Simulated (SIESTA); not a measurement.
## A series of single points on AlAs

System: AlAs (P6₃mc, 4 atoms in the cell).
Method: Kohn-Sham DFT of a periodic cell, LDA, PseudoDojo 0.4 standard, converted to PSML, no spin polarisation (SIESTA 5.4.2).

The 7 runs differ only in the geometry, by an even scaling of the cell at fixed fractional positions. The structure derives from a Materials Project entry.

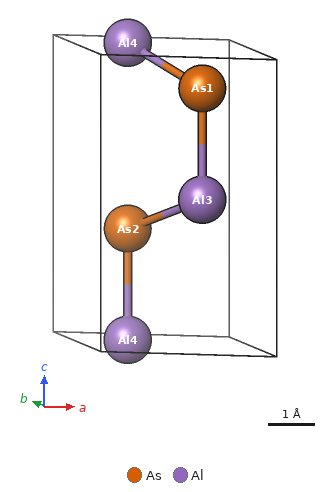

Figure 1. The structure of run 4 (ball-and-stick view of the cell of the calculation, seen slightly off an axis; atoms are numbered from 1 in the order of the input). An atom can appear more than once, as a periodic image.

**Input of run 4**
```
SystemName                      AlAs
SystemLabel                     AlAs
NumberOfSpecies                 2
NumberOfAtoms                   4
%block ChemicalSpeciesLabel
  1  33 As
  2  13 Al
%endblock ChemicalSpeciesLabel

LatticeConstant                 1.0 Ang
%block LatticeVectors
     4.0023940520     0.0000000000     0.0000000000
    -2.0011970260     3.4661749250     0.0000000000
     0.0000000000     0.0000000000     6.5778050000
%endblock LatticeVectors
AtomicCoordinatesFormat         Fractional
%block AtomicCoordinatesAndAtomicSpecies
     0.6666666667     0.3333333333     0.8753170000  1  As
     0.3333333333     0.6666666667     0.3753170000  1  As
     0.6666666667     0.3333333333     0.5006830000  2  Al
     0.3333333333     0.6666666667     0.0006830000  2  Al
%endblock AtomicCoordinatesAndAtomicSpecies

%block kgrid.MonkhorstPack
    8   0   0  0.0
    0   8   0  0.0
    0   0   4  0.0
%endblock kgrid.MonkhorstPack
XC.Functional                   LDA
XC.Authors                      PW92
PAO.BasisSize                   DZP
PAO.EnergyShift                 0.003 Ry
Mesh.Cutoff                     500 Ry
OccupationFunction              FD
ElectronicTemperature           0.05 eV
MaxSCFIterations                120
SCF.MustConverge                false
SCF.Mixer.Method                Pulay
SCF.Mixer.Weight                0.25
SCF.Mixer.History               8
SCF.DM.Tolerance                5.0e-05
SCF.H.Tolerance                 1.0e-03 eV
WriteForces                     true
Charge.Mulliken                 end
BandLinesScale                  ReciprocalLatticeVectors
%block BandLines
    1    0.000000   0.000000   0.000000  \Gamma
   11    0.500000   0.000000   0.000000  M
    7    0.333333   0.333333   0.000000  K
   13    0.000000   0.000000   0.000000  \Gamma
    6    0.000000   0.000000   0.500000  A
   11    0.500000   0.000000   0.500000  L
    7    0.333333   0.333333   0.500000  H
   13    0.000000   0.000000   0.500000  A
    1    0.500000   0.000000   0.500000  L
    6    0.500000   0.000000   0.000000  M
    1    0.333333   0.333333   0.000000  K
    6    0.333333   0.333333   0.500000  H
%endblock BandLines
%block PAO.Basis
  As 4
  n=4 0 2
    5.501 0.000
  n=4 1 2
    7.297 0.000
  n=3 2 2
    2.890 0.000
  n=4 2 1
    7.297
%endblock PAO.Basis
```

Command:
```bash
siesta AlAs.fdf > AlAs.out 2>&1
```

Lattice vectors (Å) and fractional positions of run 4:
```
   4.002394    0.000000    0.000000
  -2.001197    3.466175    0.000000
   0.000000    0.000000    6.577805
As  0.666667  0.333333  0.875317
As  0.333333  0.666667  0.375317
Al  0.666667  0.333333  0.500683
Al  0.333333  0.666667  0.000683
```

Run 3 has the same physical settings and fractional positions; its lattice vectors (Å) are:
```
   3.975532    0.000000    0.000000
  -1.987766    3.442911    0.000000
   0.000000    0.000000    6.533657
```

**Results, with one run withheld**

```tsv
run	volume per atom (Å³)	free energy per atom, from the lowest run given (meV)	pressure (GPa)	gap on the mesh (eV)
1	21.445	12.51	4.08	1.77
2	21.901	3.51	2.26	1.78
3	22.357	?	?	?
4	22.813	0.00	−0.91	1.78
5	23.270	4.56	−2.27	1.71
6	23.726	12.82	−3.49	1.65
7	24.182	24.42	−4.61	1.53
```

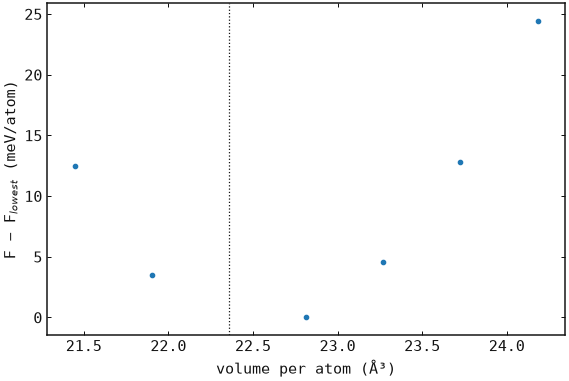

Figure 2. Free energy per atom of the runs given; the dotted line marks run 3.

Estimate the energy of run 3 from the others.

A cubic polynomial in V^(−2/3) (the Birch–Murnaghan form), fitted to the 6 runs given, misses them by at most 0.01 meV per atom. With x = V^(−2/3) − 0.12417 Å⁻², it reads F = 0.24388 − 1793.8 x + 7.5731e+05 x² − 1.8242e+05 x³ (meV per atom). At run 3 it gives −0.50 meV per atom, and the run itself gives −0.50. The slope of the fit gives a pressure −dF/dV of 0.59 GPa there, and the run prints 0.60 GPa. The fit has its minimum at 22.531 Å³ per atom, where V d²F/dV² gives 75.2 GPa. Cell shape and fractional positions are held, so this is the stiffness under even scaling; the relaxed bulk modulus wasn't computed. The gap on the mesh lies between 1.53 eV (run 7) and 1.79 eV (run 3); run 3 has 1.79 eV. These are gaps of this functional on this mesh, which can miss the band edges; they aren't the measured gap.

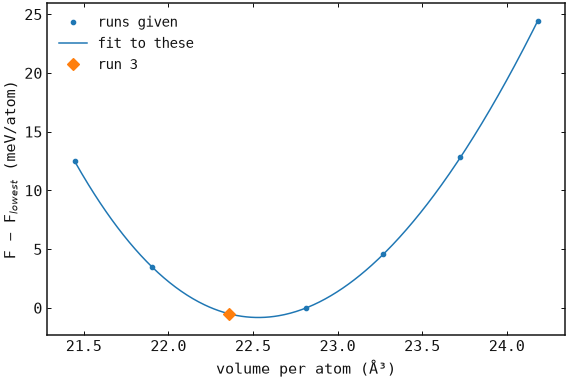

Figure 3. The fit and the withheld run.

**Some lines of the output (run 3)**
```
[...]
outcell: Cell volume (Ang**3)        :     89.4288
stepf: Fermi-Dirac step function
siesta: Etot    =     -5896.696007
siesta: FreeEng =     -5896.696007
        iscf     Eharris(eV)        E_KS(eV)     FreeEng(eV)     dDmax    Ef(eV) dHmax(eV)
siesta: E_KS(eV) =            -5896.8720
siesta: E_KS - E_eggbox =     -5896.8720
siesta: Etot    =     -5896.872032
siesta: FreeEng =     -5896.872032
siesta:         Fermi =      -4.922328
siesta: Cell volume =         89.428797 Ang**3
    Orbital volume contribution        =           5.419300 eV
```

Notes: Points of doubt noted for this run: mulliken charges of long orbitals. With a small basis of atomic orbitals these values can differ much from converged plane-wave results.

Wall-clock times with 4 atoms in the input: LDA band structure, 60 s; LDA single point (6 runs), 58 to 66 s each. They ran on one thread of Arm Neoverse V2. Launch command of the longest: `siesta < AlAs.fdf > AlAs.out 2>&1`. The times give a sense of scale, and aren't a controlled comparison. The hosts were shared with other jobs, which can slow a run.
